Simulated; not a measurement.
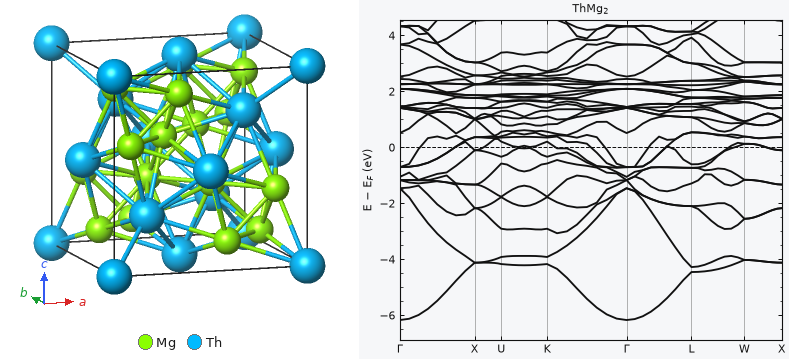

What does this figure show?

Band structure of ThMg₂, space group Fd-3m, 6 atoms in the cell, beside the structure. Computed with an electronic-structure code: DFT, PBE, all-electron PAW with datasets made for the crystal, scalar-relativistic, no spin polarisation, 6×6×6 k mesh, Fermi-Dirac smearing of 0.05 eV. Energies are counted from the Fermi level. The path runs straight from each named point to the next.

A metal: 4 bands cross the Fermi level along this path. At U the nearest levels lie 0.34 eV below and 0.20 eV above the Fermi level.

Spin-orbit coupling is left out, which matters for Th.

The run behind this (6 atoms in its input) needed 24 s (wall time) on 2 threads (processor not recorded). The program was a development build.
